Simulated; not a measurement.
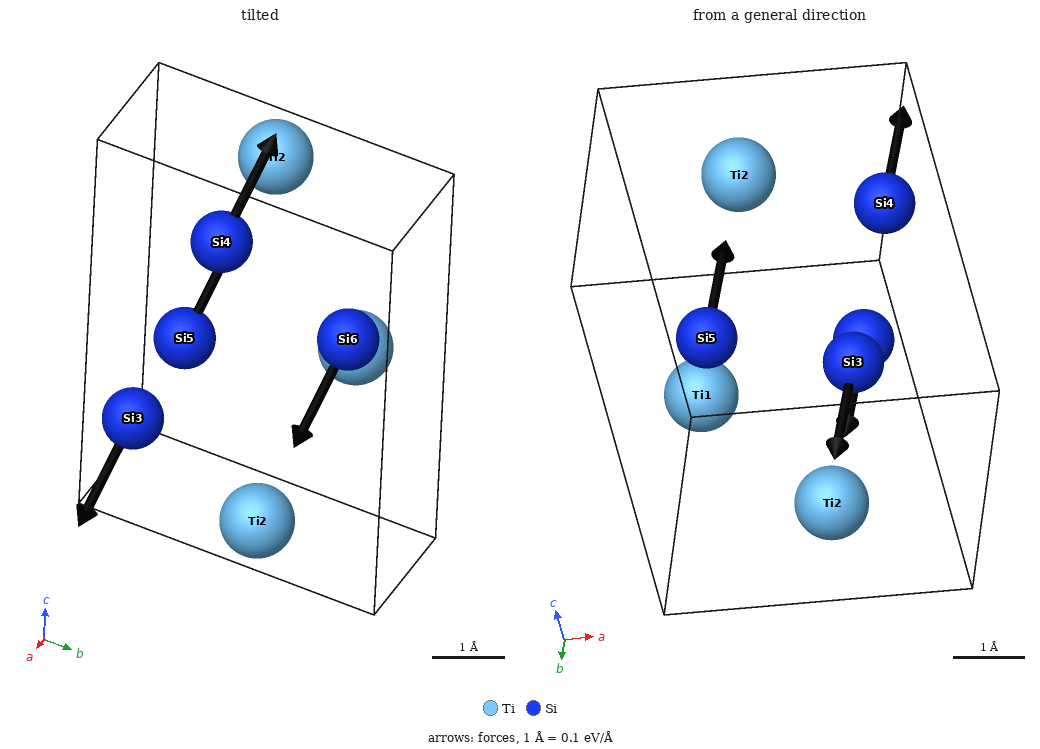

A spheres-only rendering, viewed slightly off an axis and from a general direction. The lines enclose the cell (the run's own, in a reduced setting); boundary atoms appear with their images. The arrows are the computed forces on the atoms.

System: TiSi2. Calculation details: DFT PBEsol, scalar-relativistic, plane waves, PAW; wavefunction cutoff 420 eV, k-points about 0.12 Å⁻¹ apart, Gaussian smearing of 0.15 eV, no spin polarisation.

Q: Is the structure at rest?

A: No. The atoms still feel forces of up to about 0.14 eV/Å, above a usual threshold of 0.01 to 0.03 eV/Å.

Q: Where does the largest force act?

A: All Si atoms, about 0.14 eV/Å.

Origin of the cell: a structure as deposited in the Crystallography Open Database. The cell was then strained or its atoms displaced on purpose. A calculation with the program used it as input.

Cost: the PBEsol single point behind this (6 atoms in its input) took 15 s (wall time) on 2 threads of Intel Xeon 6975P-C (Granite Rapids), with a peak memory of 0.96 GiB. The host was shared with other jobs. The program was a development build.
